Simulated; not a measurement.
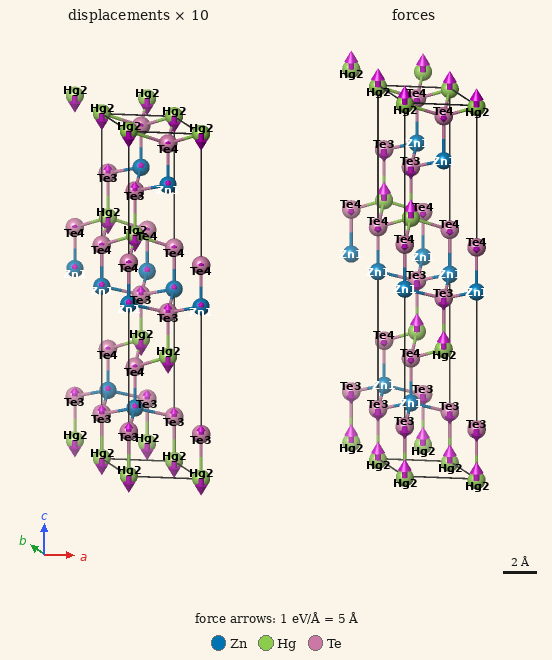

Left: a symmetric starting cell of ZnHgTe₂, with purple arrows for the displacements applied to it (without the part that the change of the cell carries along). Right: the displaced structure with the computed forces. Besides, the cell is strained by +8.3 % along c and −0.7 % across it (volume +6.7 %). The picture is a ball-and-stick view of the conventional cell (3 times the calculation's cell), repeated 1 × 2 × 1 with one cell outlined, seen slightly off an axis. Lengths and directions refer to the drawn axes.

These are results of DFT PBEsol, scalar-relativistic, plane waves, PAW, not measurements. Settings: plane-wave cutoff 420 eV; k-point mesh 12 × 12 × 12; occupations gaussian; smearing width 0.1 eV; no spin polarisation.

How do the forces relate to the distortion?

Answer. Atoms are displaced by up to 0.11 Å (root mean square over those that move 0.06 Å) relative to the cell: Hg2 0.11 Å along −c, Te3 0.06 Å along +c, Zn1 0.03 Å along +c. No relaxation follows. The starting cell wasn't computed here and needn't be at equilibrium, so the pressure needn't be due to the change alone. The pressure is −3.4 GPa (not all of it need come from the change, since the unchanged cell can be under pressure at this level too). The principal stresses (compression positive) are −5.7 GPa along c and −2.3 GPa across it. The largest force is 0.24 eV/Å, on Hg2, along +c. The forces mostly point back along the displacements (cosine −0.95). Near-neighbour distances before and after: Hg–Te 2.870 → 3.275 Å, Te–Zn 2.667 → 2.872 Å, Hg–Te 2.837 → 2.804 Å, Te–Zn 2.748 → 2.742 Å. The space group stays R3m (No. 160).

The PBEsol single point behind this (4 atoms in its input) took 2.9 min of wall time on one thread (processor not recorded). The program was a development build.
